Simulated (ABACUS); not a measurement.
**Electronic-structure run, with input and output: Li (part 1 of 2)**

The run: band-structure run of Li (Im-3m, 1 atom in the cell). Method and program: Kohn-Sham DFT of a periodic cell, TPSS, SG15 ONCV 1.2 PBE, no spin polarisation (ABACUS 3.10.1).

The structure derives from an entry of the Crystallography Open Database.

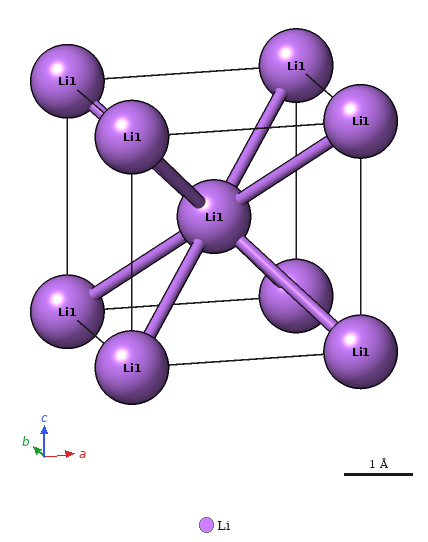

Fig. 1: The input geometry (ball-and-stick view of the cell 2 times as large as that of the calculation, set on its symmetry axes, seen slightly off an axis; atoms are numbered from 1 in the order of the input). Near neighbours in the crystal (not all of them lie inside the picture): Li has 8 Li at 3.04 Å.

### Summary

```json
{"quantity": "outcome", "value": "converged"}
{"quantity": "space group (tolerance 0.01 Å)", "value": "Im-3m (229)"}
{"quantity": "electrons treated", "value": "3"}
{"quantity": "free energy", "value": "−194.8062 eV"}
{"quantity": "Fermi energy of the self-consistent step", "value": "0.823 eV"}
{"quantity": "gap on the k-point mesh", "value": "none (metallic)"}
{"quantity": "pressure", "value": "−2.16 GPa"}
{"quantity": "largest force (length of the vector)", "value": "under 0.001 eV/Å"}
{"quantity": "hardware", "value": "4 threads of Intel Xeon @ 3.00GHz (Skylake/Cascade Lake), 12 GiB of memory available, shared host"}
```

### Input
```
INPUT_PARAMETERS
suffix              Li
calculation         scf
basis_type          pw
pseudo_dir          ./
symmetry            1
dft_functional      MGGA_X_TPSS+MGGA_C_TPSS
ecutwfc             86
pseudo_rcut         7
nspin               1
nbands              12
ks_solver           dav
smearing_method     fd
smearing_sigma      0.00367493
scf_thr             1e-08
scf_nmax            100
mixing_type         broyden
mixing_beta         0.7
cal_force           1
cal_stress          1
mixing_tau          1
out_chg             1
kpar                4
```

### File STRU
```
ATOMIC_SPECIES
Li 6.9400 Li_ONCV_PBE-1.2.upf

LATTICE_CONSTANT
1.8897261246

LATTICE_VECTORS
-1.7546500000 1.7546500000 1.7546500000
1.7546500000 -1.7546500000 1.7546500000
1.7546500000 1.7546500000 -1.7546500000

ATOMIC_POSITIONS
Direct

Li
0.0
1
0.0000000000 0.0000000000 0.0000000000 1 1 1
```

### File KPT
```
K_POINTS
0
Gamma
7 7 7 0 0 0
```

Command:
```bash
OMP_NUM_THREADS=1 mpirun -np 4 abacus > log
```

### What the program printed
```
ABACUS v3.10.1

               Atomic-orbital Based Ab-initio Computation at UStc

 ------------------------------------------------------------------------------------

 READING GENERAL INFORMATION
                           global_out_dir = OUT.Li/
                           global_in_card = INPUT
                               pseudo_dir = ./
                              orbital_dir =
                                    DSIZE = 4
                                    GSIZE = 1

 READING UNITCELL INFORMATION
                                    ntype = 1
                  lattice constant (Bohr) = 1.88973
              lattice constant (Angstrom) = 1

 READING ATOM TYPE 1
                               atom label = Li
                      L=0, number of zeta = 1
                      L=1, number of zeta = 1
                      L=2, number of zeta = 1
             number of atom for this type = 1

                        TOTAL ATOM NUMBER = 1
DIRECT COORDINATES
    atom                   x                   y                   z     mag                  vx                  vy                  vz
taud_Li1            0.0000000000        0.0000000000        0.0000000000  0.0000        0.0000000000        0.0000000000        0.0000000000

                          Volume (Bohr^3) = 145.824
                             Volume (A^3) = 21.6088

 Lattice vectors: (Cartesian coordinate: in unit of a_0)
             -1.75465            +1.75465            +1.75465
             +1.75465            -1.75465            +1.75465
             +1.75465            +1.75465            -1.75465
 Reciprocal vectors: (Cartesian coordinate: in unit of 2 pi/a_0)
                   +0           +0.284957           +0.284957
            +0.284957                  +0           +0.284957
            +0.284957           +0.284957                  +0
 The esolver type has been set to : ksdft_pw

                PAO radial cut off (Bohr) = 7

 Read in pseudopotential file is Li_ONCV_PBE-1.2.upf
                     pseudopotential type = NC
          exchange-correlation functional = PBE
                 nonlocal core correction = 0
                        valence electrons = 3
                                     lmax = 1
                           number of zeta = 0
                     number of projectors = 4
                           L of projector = 0
                           L of projector = 0
                           L of projector = 1
                           L of projector = 1
 XC functional updated to : MGGA_X_TPSS+MGGA_C_TPSS
          exchange-correlation functional = MGGA_X_TPSS+MGGA_C_TPSS
     initial pseudo atomic orbital number = 0

 SETUP THE ELECTRONS NUMBER
            electron number of element Li = 3
      total electron number of element Li = 3
            AUTOSET number of electrons:  = 3
                           occupied bands = 2
                                   NBANDS = 12
                                   NLOCAL = 9

%%%%%%%%%%%%%%%%%%%%%%%%%%%%%%%%%%%%%%%%%%%%%%%%%%%%%%%%%%%%%%%%%%%%%%%%%%%%%%%%%%%%%%%%%%%%%%%%%%%%%%%%%%
 Warning: the number of valence electrons in pseudopotential > 1 for Li: [He] 2s1
 Pseudopotentials with additional electrons can yield (more) accurate outcomes, but may be less efficient.
 If you're confident that your chosen pseudopotential is appropriate, you can safely ignore this warning.
%%%%%%%%%%%%%%%%%%%%%%%%%%%%%%%%%%%%%%%%%%%%%%%%%%%%%%%%%%%%%%%%%%%%%%%%%%%%%%%%%%%%%%%%%%%%%%%%%%%%%%%%%%

 SETUP THE PLANE WAVE BASIS
 energy cutoff for charge/potential (unit:Ry) = 344
            fft grid for charge/potential = [ 36, 36, 36 ]
                        fft grid division = [ 1, 1, 1 ]
        big fft grid for charge/potential = [ 36, 36, 36 ]
                                     nbxx = 46656
                                     nrxx = 46656

 SETUP PLANE WAVES FOR CHARGE/POTENTIAL
                    number of plane waves = 15683
                         number of sticks = 841

 PARALLEL PW FOR CHARGE/POTENTIAL
     PROC   COLUMNS(POT)             PW
        1            841          15683
 --------------- sum -------------------
        1            841          15683
                            number of |g| = 177
                                  max |g| = 31.0186
                                  min |g| = 0

----------- Double Check Mixing Parameters Begin ------------
mixing_type: broyden
mixing_beta: 0.7
mixing_gg0: 1
mixing_gg0_min: 0.1
mixing_ndim: 8
----------- Double Check Mixing Parameters End ------------

 LATTICE VECTORS: (CARTESIAN COORDINATE: IN UNIT OF A0)
             -1.75465            +1.75465            +1.75465
             +1.75465            -1.75465            +1.75465
             +1.75465            +1.75465            -1.75465
                       right hand lattice = 1
                                   NORM_A = 3.03914
                                   NORM_B = 3.03914
                                   NORM_C = 3.03914
                           ALPHA (DEGREE) = 109.471
                           BETA  (DEGREE) = 109.471
                           GAMMA (DEGREE) = 109.471

 The lattice vectors have been changed (STRU_SIMPLE.cif)

(for optimal symmetric configuration:)
                             BRAVAIS TYPE = 2
                     BRAVAIS LATTICE NAME = 02. Cubic I (body-centered)
                                    ibrav = 2
                                    IBRAV = 2
                                  BRAVAIS = BODY CENTERED CUBIC
                       LATTICE CONSTANT A = 3.5093
Original cell was already a primitive cell.
                        ROTATION MATRICES = 48
              PURE POINT GROUP OPERATIONS = 48
                   SPACE GROUP OPERATIONS = 48
                              POINT GROUP = O_h
               POINT GROUP IN SPACE GROUP = O_h

 SETUP K-POINTS
                                    nspin = 1
                   Input type of k points = Monkhorst-Pack(Gamma)
                                   nkstot = 343
                       right hand lattice = 1
(for reciprocal lattice: )
                             BRAVAIS TYPE = 3
                     BRAVAIS LATTICE NAME = 03. Cubic F (face-centered)
                                    ibrav = 3
                       right hand lattice = 1
(for k-lattice: )
                             BRAVAIS TYPE = 3
                     BRAVAIS LATTICE NAME = 03. Cubic F (face-centered)
                                    ibrav = 3
                       right hand lattice = 1
                        ROTATION MATRICES = 48
                               nkstot_ibz = 20
K-POINTS REDUCTION ACCORDING TO SYMMETRY
     IBZ    DIRECT_X    DIRECT_Y    DIRECT_Z  WEIGHT  ibz2bz
       1  0.00000000  0.00000000  0.00000000  0.0029       0
       2 -0.14285714  0.14285714  0.00000000  0.0350       1
       3 -0.28571429  0.28571429  0.00000000  0.0350       2
       4 -0.42857143  0.42857143  0.00000000  0.0350       3
       5 -0.14285714 -0.14285714  0.28571429  0.0700       8
       6 -0.14285714 -0.28571429  0.42857143  0.1399       9
       7  0.42857143  0.42857143  0.14285714  0.0700      10
       8  0.42857143  0.28571429  0.28571429  0.0700      16
       9 -0.14285714 -0.14285714  0.42857143  0.0233      57
      10  0.42857143  0.28571429  0.14285714  0.0700      58
      11 -0.14285714  0.14285714  0.14285714  0.0175      62
      12  0.28571429  0.28571429  0.28571429  0.0233      65
      13  0.28571429  0.14285714 -0.28571429  0.0700      68
      14 -0.42857143  0.42857143  0.14285714  0.0700      74
      15 -0.42857143  0.28571429  0.28571429  0.0700      75
      16  0.42857143  0.28571429  0.42857143  0.0700      81
      17  0.28571429  0.28571429 -0.28571429  0.0175     117
      18 -0.42857143  0.42857143  0.28571429  0.0700     123
      19  0.42857143  0.42857143  0.42857143  0.0233     130
      20 -0.42857143  0.42857143  0.42857143  0.0175     172

                               nkstot now = 20
[... K-POINTS DIRECT COORDINATES: 20 rows ...]

           k-point number in this process = 5
       minimum distributed K point number = 5
[... stars of the k points ...]

[... K-POINTS CARTESIAN COORDINATES: 5 rows ...]

[... K-POINTS DIRECT COORDINATES: 5 rows ...]

 SETUP PLANE WAVES FOR WAVE FUNCTIONS
     energy cutoff for wavefunc (unit:Ry) = 86
              fft grid for wave functions = [ 36, 36, 36 ]
                    number of plane waves = 2347
                         number of sticks = 241

 PARALLEL PW FOR WAVE FUNCTIONS
     PROC   COLUMNS(POT)             PW
        1            241           2347
 --------------- sum -------------------
        1            241           2347

 SETUP NONLOCAL PSEUDOPOTENTIALS IN PLANE WAVE BASIS
 Li non-local projectors:
 projector 1 L=0
 projector 2 L=0
 projector 3 L=1
 projector 4 L=1
      TOTAL NUMBER OF NONLOCAL PROJECTORS = 8

 Init Non-Local PseudoPotential table :
 Init Non-Local-Pseudopotential done.

                                     npwx = 1986

 -------------------------------------------
 SELF-CONSISTENT
 -------------------------------------------
                                 init_chg = atomic

 PW ALGORITHM --------------- ION=   1  ELEC=   1--------------------------------
 Notice: Threshold on eigenvalues was too large.
 hsover_error=0.03 > DRHO=0.0127339
 Origin diag ethr = 0.01
 New diag ethr = 0.000424465

 Density error is 0.0126661879997
                          Error Threshold = 0.000424464675909
----------------------------------------------------------
     Energy           Rydberg                 eV
----------------------------------------------------------
 E_KohnSham     -14.2559798531       -193.9625565751
 E_Harris       -14.3976521301       -195.8901067908
 E_Fermi        0.0665323908         0.9052196165
----------------------------------------------------------
```
